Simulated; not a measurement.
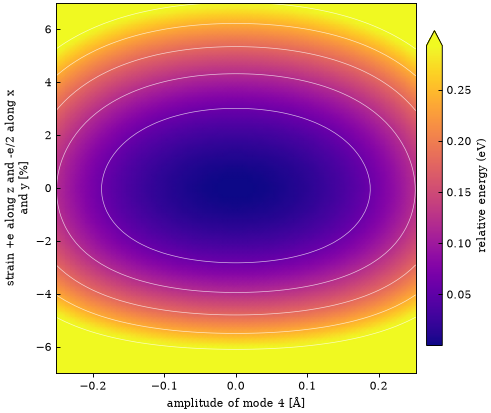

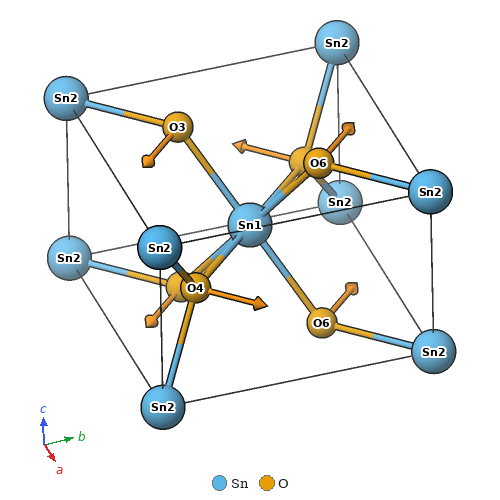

Energy landscape of SnO2 (P4_2/mnm, No. 136; 6 atoms in the cell). 
- The energy is mapped over a normal mode and a strain (zone-centre modes of the 6-atom cell of this scan) (x along [1 0 0], y along [0 1 0], z along [0 0 1] of the conventional cell).
- Coordinates scanned: (1) amplitude of mode 4 (110 cm⁻¹), largest displacement in the unstrained cell; (2) strain +e along z and -e/2 along x and y.
- Nothing is relaxed (the pattern is fixed in fractional coordinates).
- Grid: 7 × 7 points.
- Points are written as (first, second).
- Energies: eV per cell, counted from the lowest grid point.
- These are results of an electronic-structure code, DFT PBE, scalar-relativistic, plane waves, PAW, not measurements. Settings: cutoff 520 eV, k-mesh 6×6×8 in the order of the run's cell vectors, gaussian smearing 0.05 eV, no spin polarisation.

Drawn: a smooth colour map with a few white contour lines, one colour for all values above the top of the scale. Between grid points the surface is interpolated. The second picture is the structure at the lowest point

Q: What does the map say about the system?

A: The lowest grid point is at (0.000 Å, 0.00 %). It is the only kind of minimum in the scanned range. The highest grid point, (−0.252 Å, −7.00 %), lies 0.512 eV above the lowest. The gap on the k-mesh is 0.7 eV at the lowest point and runs from 0.5 to 1.3 eV over the map.

The values on the grid:

```tsv
second ↓, first →	−0.252	−0.168	−0.084	0.000	0.084	0.168	0.252
7.00	0.426	0.347	0.310	0.299	0.310	0.347	0.426
4.67	0.265	0.187	0.150	0.139	0.150	0.187	0.264
2.33	0.160	0.084	0.047	0.036	0.047	0.083	0.159
0.00	0.121	0.047	0.011	0.000	0.010	0.046	0.121
−2.33	0.158	0.085	0.050	0.040	0.050	0.085	0.158
−4.67	0.284	0.214	0.180	0.170	0.180	0.213	0.284
−7.00	0.512	0.444	0.413	0.404	0.413	0.444	0.511
```

The input of one point:

```yaml
crystal:
  lattice:
    - [4.8277932898, 0.0, 0.0]
    - [0.0, 4.8278069739, 0.0]
    - [0.0, 0.0, 3.2379014683]
  atoms:
    - { symbol: Sn, position: [0.5, 0.5, 0.5] }
    - { symbol: Sn, position: [0.0, 0.0, 0.0] }
    - { symbol: O, position: [0.3065724414, 0.3066303347, 0.0] }
    - { symbol: O, position: [0.8065724414, 0.1933696653, 0.5] }
    - { symbol: O, position: [0.1934275586, 0.8066303347, 0.5] }
    - { symbol: O, position: [0.6934275586, 0.6933696653, 0.0] }
basis:
  ecutwfc: 520.0
kpoints:
  mp_grid: { grid: [6, 6, 8] }
hamiltonian:
  xc: pbe
  pseudopotentials: { kind: paw, paw: { folder: soft_1 } }
scf:
  occupations: { method: gaussian, width: 0.05 }
output:
  forces: true
  stress: true
  eigenvalues: true
```

The whole map (49 points run) took 14 min on 2 threads of Arm Neoverse N1, on a shared host.
